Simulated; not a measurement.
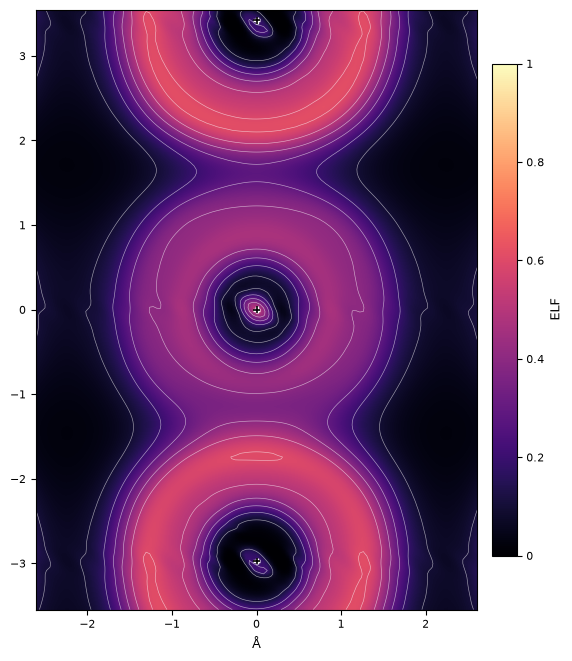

The ELF on a plane through atoms (crosses mark nuclei in the plane).

All numbers below come from DFT PBEsol, scalar-relativistic, plane waves, PAW.

Candidates:
A. CoGe, a = 11.52 Å, b = 3.71 Å, c = 5.10 Å, α = 90.00°, β = 99.10°, γ = 90.00°. Space group C2/m; a structure from a database of computed crystals, not necessarily the ambient phase; changed on purpose from its base cell (strain +0.000 along x and y, +0.050 along z, atoms carried along); computed pressure about −8 GPa in this cell; computed without spin polarisation.
B. BiTe, a = 4.52 Å, b = 4.52 Å, c = 6.39 Å, α = 90.00°, β = 90.00°, γ = 90.00°. Space group I4mm; changed on purpose from its base cell (atom 2 (Te) moved by (+0.000, -0.225) A along [1 1 0] and z); not relaxed (largest force 0.7 eV/Å); computed without spin polarisation.

Which system is this?

Candidate B: BiTe on the (010) plane of the conventional cell, which holds Bi and Te. Bi–Te (2.97 Å): the ELF is about 0.50 at the midpoint and 0.35 at its lowest between the atoms. Bi–Te (3.42 Å): the ELF peaks at about 0.60 in the valence shell of Te, 1.2 Å from its nucleus, and drops to about 0.30 between the two atoms.

Of two timed runs behind this (PBEsol single point; inputs of 2 to 8 atoms), the shorter took 17 s of wall time and the longer 56 s, on 2 threads of Intel Xeon 6975P-C (Granite Rapids). Launch command: `dft run input.yaml --threads 2 --pin off --max-ram 5120MiB --backend cpu --events-out ev --progress --plain --runs-dir out`. The hosts were shared, so the times are rough. The program was a development build.
